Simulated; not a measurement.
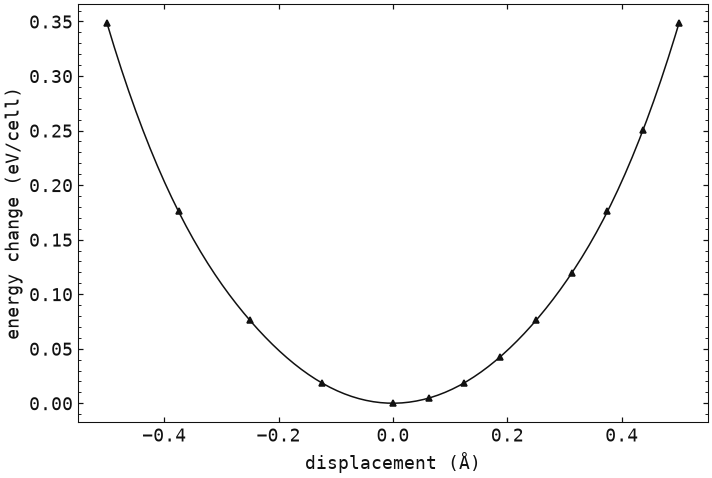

The picture above shows the energy change against displacement for TiAu, space group Pm-3m (No. 221).

The given structure:
```
CELL_PARAMETERS angstrom
3.25400 0.00000 0.00000
0.00000 3.25400 0.00000
0.00000 0.00000 3.25400
ATOMIC_POSITIONS crystal
Ti 0.50000 0.50000 0.50000
Au 0.00000 0.00000 0.00000
```

Method: all atoms of one element of a crystal moved along a line, all else fixed, by plane-wave density functional theory with PAW datasets, free energies less that of the undisturbed cell, pressure positive in compression; scalar-relativistic. Level: PBEsol, no spin polarisation.

wave cutoff 420 eV; k mesh 14×14×14; occupations Gaussian; smearing width 0.15 eV; k shift (0, 0, 0) (mesh steps); start as given; moved element Au; direction (−1, 0, 0) (Cartesian unit vector).

The points at displacement −0.375, −0.125, 0.25 and 0.5 follow from computed ones by symmetry.

From this curve and the settings, what does the calculation give for the force along the direction (sum over moved atoms) and pressure at the same points?

The force along the direction (sum over moved atoms) falls from 1.75 eV/Å at displacement −0.5000 Å to −1.75 eV/Å at 0.5000 Å, and changes sign near 0.00 Å. The pressure goes from 4.687 GPa at displacement −0.5000 Å to 4.687 GPa at 0.5000 Å, not monotonically, with a low of −4.884 GPa at 0.0000 Å, and changes sign near −0.36 Å and 0.36 Å.

| displacement (Å) | force along the direction (sum over moved atoms) (eV/Å) | pressure (GPa) |
| --- | --- | --- |
| −0.5000 | 1.75 | 4.687 |
| −0.3750 | 1.04 | 0.450 |
| −0.2500 | 0.61 | −2.483 |
| −0.1250 | 0.30 | −4.282 |
| 0.0000 | 0.00 | −4.884 |
| 0.0625 | −0.15 | −4.734 |
| 0.1250 | −0.30 | −4.282 |
| 0.1875 | −0.46 | −3.527 |
| 0.2500 | −0.61 | −2.483 |
| 0.3125 | −0.79 | −1.165 |
| 0.3750 | −1.04 | 0.450 |
| 0.4375 | −1.37 | 2.403 |
| 0.5000 | −1.75 | 4.687 |

Caveats: no spin polarisation, a magnetic state may lie lower; reference crystal is not relaxed.

Cost: 9 of the runs behind this (PBEsol single point; inputs of 2 atoms) needed 5.3 to 37 s of wall time each (median 25 s), on one thread of Arm Neoverse N1 or Arm Neoverse V1. Launch command: `dft run input.yaml --threads 1 --pin off --max-ram 2560MiB --backend cpu --events-out ev --progress --plain --runs-dir out`. The hosts were shared, so the times are rough. The program was a development build.
